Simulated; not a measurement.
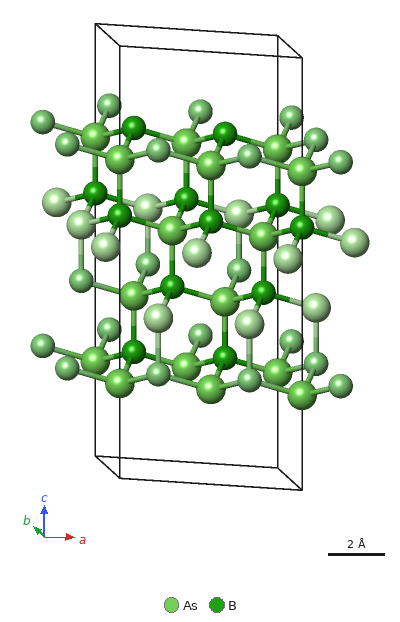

Fig. 1: The structure (ball-and-stick view of the 2 × 1 repeat of the cell, with the vacuum cut short, seen slightly off an axis; neighbours outside the cell are drawn fainter).

# Single-point calculation, with input and output: BAs

The run: single-point calculation of BAs (slab, 8 atoms in the cell). Method and program: DFT PBEsol, scalar-relativistic, plane waves, PAW, no spin polarisation.

The structure derives from an entry of the Crystallography Open Database. It belongs to a series of runs on one base structure; here: extra bands: 30. Figures and captions count atoms from 1; the log counts them from 0 in places.

## Log
```
scf.n_extra_bands = 30 over 36 filled bands (N_el = 72.0): the run solves 66 bands
Engine: dft, x86_64-unknown-linux-gnu
Pseudopotentials: kind: paw
Pseudopotential: As, paw, valence charge 15, recommended cutoff 420 eV (normal), As.paw
Pseudopotential: B, paw, valence charge 3, recommended cutoff 420 eV (normal), B.paw
Functional definition: PBEsol
  exchange = pbesol_x
  correlation = pbesol_c
Crystal: 8 atoms, lattice volume = 235.717 Å³
Basis set: ecut = 420 eV, 4617 PW (Γ), exchange–correlation on 48×48×324 points (8 copies of the dense FFT grid, shifted against one another)
Bands: 66, of which v1, the nominal top of the filled ones, is band 36 counted from 1 (35 counted from 0)
Symmetry: 6 space group operations
Space group: P3m1 (ITA 156), of the structure as read, at distance tolerance 6.2e-5 Å
k-points: 12 of 81 (time reversal used)
Non-local potential: As, projectors of the file, l = 0: 2, l = 1: 2, l = 2: 3, l = 3: 1
Non-local potential: B, projectors of the file, l = 0: 2, l = 1: 2, l = 2: 1
PAW form: soft (Blöchl's): semilocal exchange-correlation on the pseudo side does not see the compensation charge
PAW frozen core: As, regenerated for the run's functional, and the local potential with it (the file was generated under x = pbe(κ = 0.804, μ = 0.2195149727645171), c = pbe(β = 0.06672455060314922))
PAW frozen core: B, regenerated for the run's functional, and the local potential with it (the file was generated under x = pbe(κ = 0.804, μ = 0.2195149727645171), c = pbe(β = 0.06672455060314922))
PAW one-centre angular grid: As, 590 points (default); XC on 64 Gauss nodes
PAW one-centre angular grid: B, 110 points (default); XC on 64 Gauss nodes
Initial density: superposition of atomic densities (neutral atoms: chi_scale 0, normalization atom), corrected by the library's trained network
Initial wavefunctions: pseudopotential atomic-orbital guess
Functional: x = pbesol(κ = 0.804, μ = 0.12345679012345678), c = pbesol(β = 0.046)
SCF iter   1: F=—  HF=-19860.207128 eV  |F-HF|=—  |Δ(HF+E_count)|=         —  Δρ=1.13e-2  dr2=7.30e0  ethr=1.77e-3  p=0.037 e·Å  D=2.87e-2 V/Å  ΔV_dip=-0.69 eV  dr2_dipole=5.12e0  V_vac-E_F(+/−)=4.65/5.34 eV  ⟨swp⟩=6.1  Hψ=3393  notcnv=0  defer=201
efield: sawtooth ramp at fractional position 0.9800 (placed from the atoms, in the widest stretch of the axis that holds none; the zero of the levels goes with the place), width 0.0400; the density the first Hamiltonian is built on has a dipole p = 0.037 e·Å; the dipole correction subtracts the counter field D = 2.87e-2 V/Å, which shifts the + side's vacuum level by -0.69 eV against the − side's; the planar-averaged density in the ramp window peaks in size at 6.2e-5 e/Å³
preconditioner: auto → LDOS  [insulator: Δε(μ)=0.135 eV  Ē_g=14.197 eV  σ=0.050 eV  W_gap=0.93  n_scr=46 (ndim 8)  ℏωp=13.7 eV  f_vac=0.494  D(μ)=0.33/eV (n_scr^D=2)  ε∞_Penn≈1.9  β→1.0]
SCF iter   2: F=—  HF=-19860.531474 eV  |F-HF|=—  |Δ(HF+E_count)|=   3.24e-1  Δρ=2.56e-2  dr2=4.56e1  ethr=1.77e-3  p=0.091 e·Å  D=6.96e-2 V/Å  ΔV_dip=-1.67 eV  dr2_dipole=3.35e1  V_vac-E_F(+/−)=4.32/5.99 eV  ⟨swp⟩=2.0  Hψ=980  notcnv=0  defer=271  recentre
SCF iter   3: F=—  HF=-19860.131518 eV  |F-HF|=—  |Δ(HF+E_count)|=   4.00e-1  Δρ=8.11e-3  dr2=3.83e0  ethr=1.77e-3  p=0.042 e·Å  D=3.24e-2 V/Å  ΔV_dip=-0.78 eV  dr2_dipole=2.71e0  V_vac-E_F(+/−)=4.68/5.45 eV  ⟨swp⟩=2.2  Hψ=715  notcnv=0  defer=258
SCF iter   4: F=—  HF=-19860.076642 eV  |F-HF|=—  |Δ(HF+E_count)|=   5.49e-2  Δρ=8.10e-4  dr2=4.71e-3  ethr=1.77e-3  p=0.051 e·Å  D=3.93e-2 V/Å  ΔV_dip=-0.94 eV  dr2_dipole=5.00e-4  V_vac-E_F(+/−)=4.76/5.70 eV  ⟨swp⟩=1.2  Hψ=847  notcnv=0  defer=247
SCF iter   5: F=—  HF=-19860.076160 eV  |F-HF|=—  |Δ(HF+E_count)|=   4.82e-4  Δρ=7.01e-4  dr2=3.39e-2  ethr=6.54e-6  p=0.049 e·Å  D=3.79e-2 V/Å  ΔV_dip=-0.91 eV  dr2_dipole=2.68e-2  V_vac-E_F(+/−)=4.77/5.68 eV  ⟨swp⟩=2.0  Hψ=678  notcnv=0  defer=277
SCF iter   6: F=—  HF=-19860.075899 eV  |F-HF|=—  |Δ(HF+E_count)|=   2.61e-4  Δρ=3.63e-4  dr2=5.01e-3  ethr=6.54e-6  p=0.046 e·Å  D=3.56e-2 V/Å  ΔV_dip=-0.85 eV  dr2_dipole=3.05e-3  V_vac-E_F(+/−)=4.79/5.64 eV  ⟨swp⟩=1.1  Hψ=516  notcnv=0  defer=277
SCF iter   7: F=—  HF=-19860.075851 eV  |F-HF|=—  |Δ(HF+E_count)|=   4.77e-5  Δρ=1.06e-4  dr2=9.70e-5  ethr=6.54e-6  p=0.045 e·Å  D=3.49e-2 V/Å  ΔV_dip=-0.84 eV  dr2_dipole=2.08e-5  V_vac-E_F(+/−)=4.80/5.63 eV  ⟨swp⟩=1.0  Hψ=515  notcnv=0  defer=277
SCF iter   8: F=—  HF=-19860.075866 eV  |F-HF|=—  |Δ(HF+E_count)|=   1.49e-5  Δρ=4.60e-5  dr2=1.06e-5  ethr=1.35e-7  p=0.045 e·Å  D=3.42e-2 V/Å  ΔV_dip=-0.82 eV  dr2_dipole=5.74e-8  V_vac-E_F(+/−)=4.80/5.62 eV  ⟨swp⟩=2.0  Hψ=675  notcnv=0  defer=277
SCF iter   9: F=—  HF=-19860.075866 eV  |F-HF|=—  |Δ(HF+E_count)|=   1.12e-7  Δρ=2.53e-5  dr2=5.82e-6  ethr=1.48e-8  p=0.044 e·Å  D=3.39e-2 V/Å  ΔV_dip=-0.81 eV  dr2_dipole=4.49e-7  V_vac-E_F(+/−)=4.81/5.62 eV  ⟨swp⟩=2.2  Hψ=707  notcnv=0  defer=277
SCF iter  10: F=—  HF=-19860.075867 eV  |F-HF|=—  |Δ(HF+E_count)|=   4.10e-7  Δρ=2.30e-5  dr2=6.83e-6  ethr=8.09e-9  p=0.044 e·Å  D=3.38e-2 V/Å  ΔV_dip=-0.81 eV  dr2_dipole=3.86e-6  V_vac-E_F(+/−)=4.81/5.62 eV  ⟨swp⟩=1.2  Hψ=560  notcnv=0  defer=277
SCF iter  11: F=—  HF=-19860.075867 eV  |F-HF|=—  |Δ(HF+E_count)|=   4.32e-8  Δρ=9.44e-6  dr2=1.55e-6  ethr=8.09e-9  p=0.044 e·Å  D=3.38e-2 V/Å  ΔV_dip=-0.81 eV  dr2_dipole=1.07e-7  V_vac-E_F(+/−)=4.81/5.62 eV  ⟨swp⟩=1.1  Hψ=516  notcnv=0  defer=277
SCF iter  12: F=—  HF=-19860.075867 eV  |F-HF|=—  |Δ(HF+E_count)|=   4.10e-8  Δρ=6.35e-6  dr2=5.32e-7  ethr=2.15e-9  p=0.044 e·Å  D=3.38e-2 V/Å  ΔV_dip=-0.81 eV  dr2_dipole=1.40e-9  V_vac-E_F(+/−)=4.81/5.62 eV  ⟨swp⟩=1.4  Hψ=542  notcnv=0  defer=277
SCF iter  13: F=—  HF=-19860.075867 eV  |F-HF|=—  |Δ(HF+E_count)|=   5.12e-9  Δρ=2.69e-6  dr2=1.44e-7  ethr=7.39e-10  p=0.044 e·Å  D=3.39e-2 V/Å  ΔV_dip=-0.81 eV  dr2_dipole=5.54e-9  V_vac-E_F(+/−)=4.81/5.62 eV  ⟨swp⟩=2.0  Hψ=592  notcnv=0  defer=277
SCF iter  14: F=-19860.075867 eV  HF=-19860.075867 eV  |F-HF|=3.51e-8  |Δ(HF+E_count)|=   3.20e-9  Δρ=1.34e-6  dr2=4.48e-8  ethr=1.39e-10  p=0.044 e·Å  D=3.39e-2 V/Å  ΔV_dip=-0.81 eV  dr2_dipole=4.32e-9  V_vac-E_F(+/−)=4.81/5.62 eV  ⟨swp⟩=16.4  Hψ=4941  notcnv=0
SCF 1 converged in 14 iterations: F = -19860.075867 eV  dr2 = 4.48e-8
  greatest PAW one-centre occupation: 0.999 electrons in one spin orbital (limit 2), on the As atom at site 2 (counted from 0), in its partial waves of l = 2
```

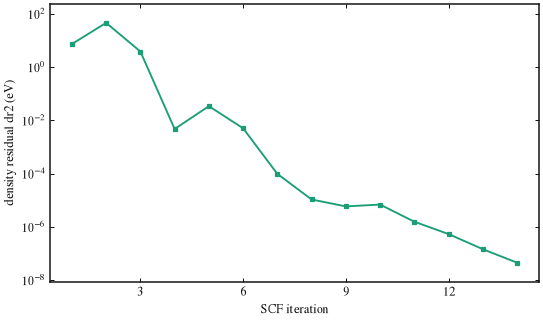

Fig. 2: Convergence of the self-consistent field: density residual dr2 against the SCF iteration. The residual falls unevenly and jumps up by a factor of two or more 2 times on the way down.

```
SCF converged after 14 iterations
Free energy (F): -19860.075867 eV
Harris-Foulkes:  -19860.075867 eV  (|F-HF|=3.51e-8)
Internal energy: -19860.063355 eV  (E = F + TS)
E sigma→0 (E₀):  -19860.069611 eV
Entropy (-TS):   -0.012512 eV (-1.564 meV/atom)
Fermi energy:    2.215632 eV
Dipole field:    D = 0.033803 V/Å  (p = 0.044034 e·Å, saw-weighted, corrected)
Work function:   Φ+ = 4.8080 eV   Φ− = 5.6175 eV
Levels:          The Fermi level and band energies are counted from a zero that moves with the ramp; work functions are not
--- Per-component energies (eV) ---
  E_band       = -1461.735479
  E_kinetic    = 601.128574
  E_local      = -64260.327919  (includes V_loc(G=0)·N_el)
  E_nonlocal   = -2621.236676
  E_hartree    = 32189.345262
  E_xc         = -439.649470
  E_vxc        = -465.754054  (∫ρ·V_xc dr)
  E_paw        = -7478.848333  (= ΣΔE_a)
  E_vpaw       = 905.243618  (= ΣTr[D̂ρ^β])
  E_aug_tail   = 0.000026  (compensation charges beyond the density's cutoff)
  E_efield     = 0.000744  (sawtooth field / dipole correction)
  E_vefield    = 0.559801  (∫n·V_field dr)
  E_ewald      = 22145.599879
  E_core_change = 3.924558  (= ΣΔE_core)
  E_smearing   = -0.012512  (= −TS)
  E_closure    = -0.000000  (closes the sum)
  Σ components = -19860.075867   (vs F -19860.075867, Δ=0.00e0)
--- Forces (eV/Å), atoms counted from 1 ---
  atom   1  As     0.00000000    -0.00000000     0.21900122
  atom   2  B      0.00000000     0.00000000    -0.41447013
  atom   3  As     0.00000000     0.00000000     0.21732769
  atom   4  B      0.00000000     0.00000000    -0.17051215
  atom   5  As     0.00000000     0.00000000     0.23421438
  atom   6  B     -0.00000000     0.00000000    -0.58209737
  atom   7  As     0.00000000    -0.00000000     2.17222727
  atom   8  B     -0.00000000     0.00000000    -1.67566699
  max |Σ_I F_I| component: 2.39e-5 eV/Å
--- Stress (GPa, compression-positive) ---
       -0.884274      -0.000000       0.000000
       -0.000000      -0.884274      -0.000000
        0.000000      -0.000000       0.243501
  P = ⅓ Tr σ = -0.5083 GPa (-5.083 kbar)
--- Band table (eV; the first three rows and the last of 12) ---
  k-point 0: bands = ["-33.8506", "-33.8426", "-33.8426", "-33.8338", "-33.8243", "-33.8243", "-33.8091", "-33.8091", "-33.7911", "-33.7911", "-33.4473", "-33.4313", "-33.4313", "-33.4160", "-33.4160", "-32.3777", "-32.3777", "-32.3632", "-32.3534", "-32.3534", "-13.1198", "-12.2437", "-11.3135", "-10.1546", "-5.7691", "-3.6031", "-1.0485", "0.4467", "0.4467", "1.1303", "1.1303", "1.7014", "1.7014", "1.9125", "2.4690", "2.4690", "3.1061", "4.8625", "5.4161", "5.8722", "5.8722", "6.1141", "6.7379", "6.7618", "6.7618", "6.8373", "6.9277", "6.9277", "7.4047", "7.7281", "7.7281", "8.2482", "8.5886", "9.7940", "10.2940", "11.0353", "11.3808", "12.4473", "12.7141", "13.7259", "13.9877", "14.0424", "14.0424", "14.0821", "14.0821", "14.4440"]
  k-point 1: bands = ["-33.8499", "-33.8428", "-33.8416", "-33.8330", "-33.8246", "-33.8241", "-33.8095", "-33.8089", "-33.7912", "-33.7900", "-33.4465", "-33.4315", "-33.4305", "-33.4163", "-33.4156", "-32.3778", "-32.3765", "-32.3623", "-32.3539", "-32.3534", "-12.9398", "-12.0672", "-11.1436", "-9.9839", "-5.6341", "-3.5025", "-1.0584", "-0.7351", "-0.0134", "0.0259", "0.5358", "0.7621", "1.3569", "1.3868", "2.0481", "2.1678", "2.9933", "5.2435", "5.6577", "5.8973", "6.2702", "6.6557", "6.8539", "6.9690", "7.2297", "7.2702", "7.3944", "7.6692", "7.6957", "8.1693", "8.4619", "8.4949", "8.6864", "9.8011", "9.9629", "10.9815", "11.2843", "12.5045", "12.9263", "13.0049", "13.2140", "13.7570", "14.1695", "14.5960", "14.6154", "14.9017"]
  k-point 2: bands = ["-33.8486", "-33.8427", "-33.8392", "-33.8311", "-33.8253", "-33.8232", "-33.8105", "-33.8085", "-33.7914", "-33.7871", "-33.4448", "-33.4318", "-33.4287", "-33.4171", "-33.4140", "-32.3782", "-32.3734", "-32.3601", "-32.3549", "-32.3531", "-12.4096", "-11.5506", "-10.6534", "-9.4893", "-5.3241", "-3.5385", "-2.6275", "-2.1959", "-1.4478", "-0.9440", "-0.7423", "-0.2431", "0.0366", "0.7149", "1.5167", "2.1370", "2.5497", "4.5467", "5.2585", "5.7403", "6.3596", "7.0990", "7.2210", "7.5043", "7.8517", "8.2499", "8.3764", "8.7540", "8.9255", "9.2180", "9.2568", "9.5514", "9.9440", "10.0563", "10.2709", "10.5246", "11.7036", "12.3077", "12.6878", "13.0966", "13.3452", "13.8282", "14.0894", "14.2031", "14.8245", "15.8117"]
  k-point 11: bands = ["-33.8431", "-33.8413", "-33.8382", "-33.8260", "-33.8237", "-33.8230", "-33.8107", "-33.8104", "-33.7869", "-33.7847", "-33.4396", "-33.4305", "-33.4288", "-33.4144", "-33.4133", "-32.3742", "-32.3709", "-32.3552", "-32.3549", "-32.3546", "-9.6029", "-9.5250", "-9.1419", "-7.6240", "-5.8804", "-5.8350", "-5.6137", "-4.8256", "-3.6624", "-3.6091", "-3.3762", "-2.5303", "-1.4633", "-1.1548", "-0.8340", "1.8281", "2.1963", "5.3853", "5.7673", "6.0645", "7.2121", "8.0169", "8.6055", "9.0743", "9.5169", "9.7660", "10.0060", "10.4149", "11.0537", "11.0797", "11.2087", "11.3801", "11.4482", "11.4642", "12.1157", "12.4304", "12.4422", "12.5191", "12.7851", "12.8916", "13.0403", "13.4186", "13.5705", "13.6798", "13.9591", "14.6646"]
```

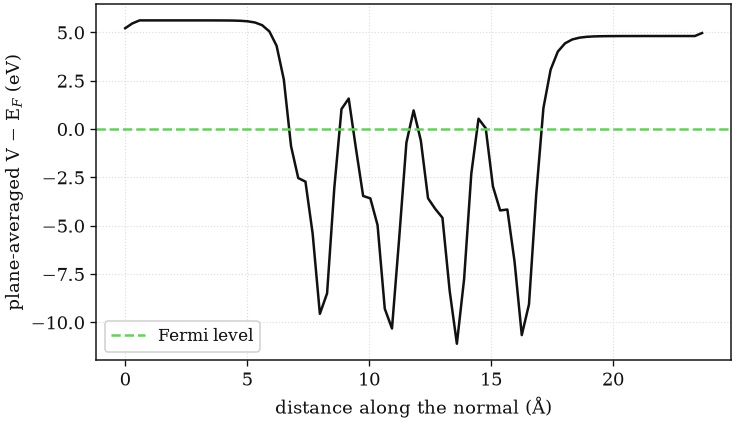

Fig. 3: Plane average of the electrostatic potential energy of an electron across the cell, from the Fermi level. The vacuum level lies 4.81 eV above the Fermi level on the upper side and 5.62 eV on the lower.

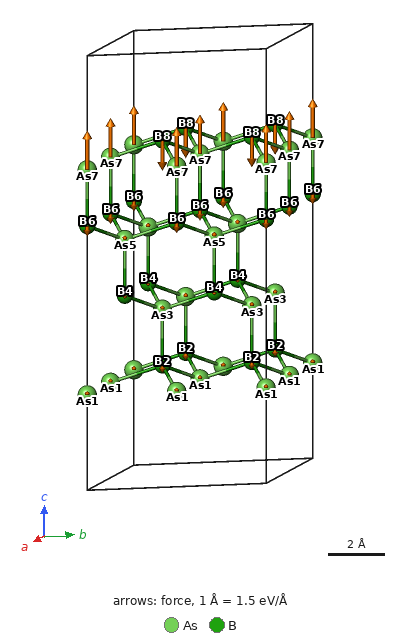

Fig. 4: Forces on the atoms as orange arrows (ball-and-stick view of the 2 × 2 repeat of the cell, with the vacuum cut short, seen slightly off an axis; atoms are numbered from 1 in the order of the input). The largest act on As7 (2.17 eV/Å); B8 (1.68 eV/Å). The geometry is not a stationary point of this energy.

The run was set up as follows.

## The input
```yaml
crystal:
  lattice:
    - [3.3713973096, 0.0, 0.0]
    - [-1.6856986548, 2.9197157163, 0.0]
    - [0.0, 0.0, 23.9463867227]
  atoms:
    - { symbol: As, position: [0.0, 0.0, 0.3131996525] }
    - { symbol: B, position: [0.3333333333, 0.6666666667, 0.3419381675] }
    - { symbol: As, position: [0.3333333333, 0.6666666667, 0.4281537125] }
    - { symbol: B, position: [0.6666666667, 0.3333333333, 0.4568922275] }
    - { symbol: As, position: [0.6666666667, 0.3333333333, 0.5431077725] }
    - { symbol: B, position: [0.0, 0.0, 0.5718462875] }
    - { symbol: As, position: [0.0, 0.0, 0.6580618325] }
    - { symbol: B, position: [0.3333333333, 0.6666666667, 0.6868003475] }
basis:
  ecutwfc: 420
kpoints:
  mp_grid: { grid: [9, 9, 1] }
hamiltonian:
  xc: pbesol
scf:
  occupations: { method: gaussian, width: 0.05 }
  n_extra_bands: 30
output:
  forces: true
  stress: true
  eigenvalues: true
efield:
  axis: 3
  dipole_correction: true
  ramp_width: 0.04
```

Launch command:
```bash
dft run input.yaml --threads 1 --pin off --max-ram 2560MiB --backend cpu --events-out ev --progress --plain --runs-dir out
```

## Summary

| quantity | value |
| --- | --- |
| outcome | converged |
| electrons treated | 72 |
| free energy | −19860.0759 eV |
| work function, top face | 4.81 eV |
| work function, bottom face | 5.62 eV |
| Fermi energy | 2.216 eV |
| gap on the k-point mesh | none (metallic) |
| work function (upper face) | 4.81 eV |
| largest force (length of the vector) | 2.172 eV/Å |
| hardware | 1 thread of Intel Xeon @ 2.70GHz, 189 GiB of memory available, shared host |
| wall time | 21 s |
| peak memory | 0.51 GiB |
